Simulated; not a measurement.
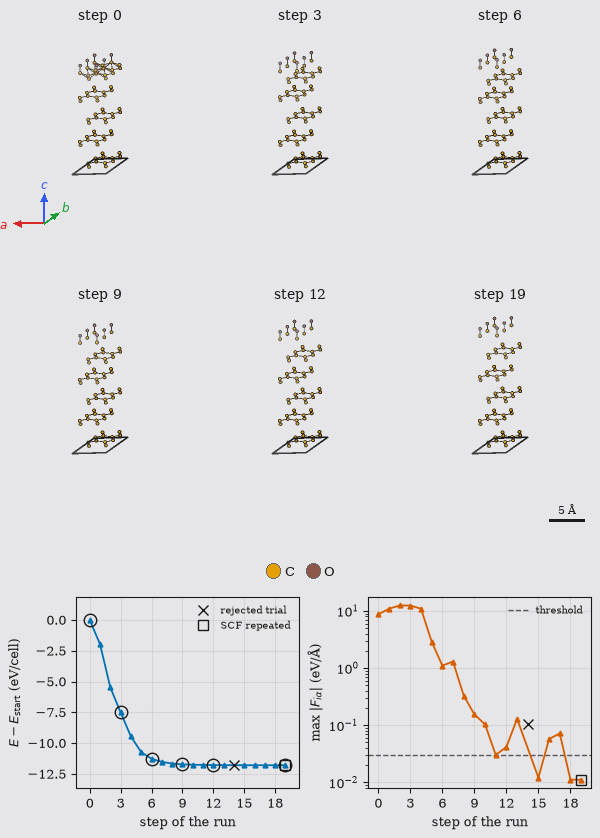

Frames of a constrained relaxation of a slab of composition C$_{11}$O (cut from the Fmmm phase), marked on the history of the run. A ball-and-stick model of the 2 × 3 repeat of the cell, outlined in the plane, without the vacuum, seen from a free direction.

Case: CO put at a hollow C-C site. The slab is the (0 0 1) face of C with CO on it. 4 atoms are held fixed.

Computed with DFT PBE+D3(BJ), scalar-relativistic, plane waves, PAW. Set-up: plane-wave cutoff 420 eV; k-point mesh 12 × 12 × 1; occupations gaussian; smearing width 0.1 eV; no spin polarisation; dipole correction; atoms relaxed in a fixed cell; force threshold 0.03 eV/Å; at most 70 steps.

Q: Describe the path.

A: Over 17 accepted moves (19 points after the start) the energy falls by 11.793 eV per cell of the calculation. The largest force component goes from 8.7 to 0.011 eV/Å. The line search rejected the trial step at point 14 of the run, counted from 0. 1 step only repeated the SCF at the same geometry. The forces were under the threshold at step 15 (counted from 0), but the run went on from there. The largest moves, 2.47 Å, are those of C and O atoms. By element the largest moves are C 2.47 Å, O 2.46 Å. The cell stays as it was. Some distances before and after: C–C 1.577 → 3.469 Å, C–O 1.150 → 1.134 Å. Near contacts open: C–C (1.58 → 3.47 Å). From step 0 to 3: C atoms move most (0.53 Å), energy −7.509 eV per cell of the calculation. From step 3 to 6: a C atom moves most (0.58 Å), energy −3.758 eV per cell of the calculation. From step 6 to 9: C and O atoms move most (0.58 Å), energy −0.459 eV per cell of the calculation. From step 9 to 12: C and O atoms move most (0.59 Å), energy −55.7 meV per cell of the calculation. From step 12 to 19: C and O atoms move most (0.47 Å), energy −11.5 meV per cell of the calculation.

| step | E − E(0), meV/atom | largest force component, eV/Å | note |
| --- | --- | --- | --- |
| 0 | 0.00 | 8.7008 |  |
| 1 | -163.81 | 10.9014 |  |
| 2 | -456.25 | 12.4428 |  |
| 3 | -625.78 | 12.4067 |  |
| 4 | -788.34 | 10.9352 |  |
| 5 | -894.69 | 2.9008 |  |
| 6 | -938.95 | 1.1039 |  |
| 7 | -960.24 | 1.2982 |  |
| 8 | -971.73 | 0.3311 |  |
| 9 | -977.19 | 0.1549 |  |
| 10 | -979.44 | 0.1037 |  |
| 11 | -980.86 | 0.0303 |  |
| 12 | -981.83 | 0.0416 |  |
| 13 | -982.36 | 0.1295 |  |
| 14 | -982.14 | 0.1046 | rejected |
| 15 | -982.56 | 0.0121 |  |
| 16 | -982.67 | 0.0575 |  |
| 17 | -982.78 | 0.0721 |  |
| 18 | -982.79 | 0.0112 |  |
| 19 | -982.79 | 0.0112 | same geometry, SCF repeated |

Limits of the set-up: the periodic images lie only 2.5 Å apart, so the values are limited by the cell's size.

The PBE+D3(BJ) relaxation behind this (12 atoms in its input) needed 4.5 min of wall time on one thread of AMD EPYC 9R45 (Zen 5), with a peak memory of 0.59 GiB. Command: `dft run input.yaml --threads 1 --pin off --max-ram 2560MiB --backend cpu --events-out ev --progress --plain --runs-dir out`. The host was shared with other jobs. The program was a development build.
